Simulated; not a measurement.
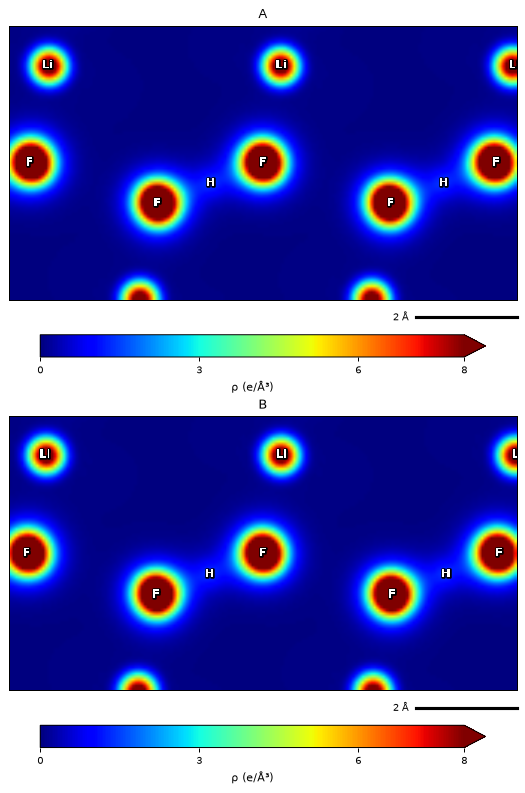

LiHF2. The valence charge density (pseudo) of two cells that differ in size, on the (101̄) plane of each (indices in the axes of the calculation cell), at one length scale and on one colour scale; one has 8.0 and the other 8.3 Å³ an atom.

Method: Kohn-Sham DFT of a periodic cell, PBE, built-in PAW.

Core electrons are frozen (PAW), and the valence fields are smoothed inside the atomic spheres.

The larger cell:

```
F Li H
1.0
     2.95340    0.00000    0.00000
    -1.47670    0.85257    4.39561
     1.47670   -2.55772    0.00000
F Li H
2 1 1
Direct
  0.58670 0.76009 0.58670
  0.41330 0.23991 0.41330
  0.00000 0.00000 0.00000
  0.50000 0.50000 0.50000
```

The smaller cell: a = 2.914 Å, b = 4.652 Å, c = 2.914 Å, α = 108.25°, β = 60.00°, γ = 108.25°.

> Which is the denser cell? Describe the effect of the change.

Panel A is the smaller cell, by 4 % in volume. From the larger cell to the smaller, Li–F goes from 2.00 to 1.98 Å, and the density at its midpoint from 0.26 to 0.28 e/Å³; F–H goes from 1.14 to 1.13 Å; the pressure goes from 3.0 to 7 GPa; the Kohn–Sham gap goes from 8.3 eV to 8.6 eV.

Cost: of two timed runs behind this (PBE single point; inputs of 4 atoms), the shorter needed 1.9 s of wall time and the longer 2 s, on 2 threads of Arm Neoverse V2. Launch command: `dft run input.yaml --threads 2 --pin off --max-ram 5120MiB --backend cpu --events-out ev --progress --plain --runs-dir out`. The hosts were shared, so the times are rough. The program was a development build.
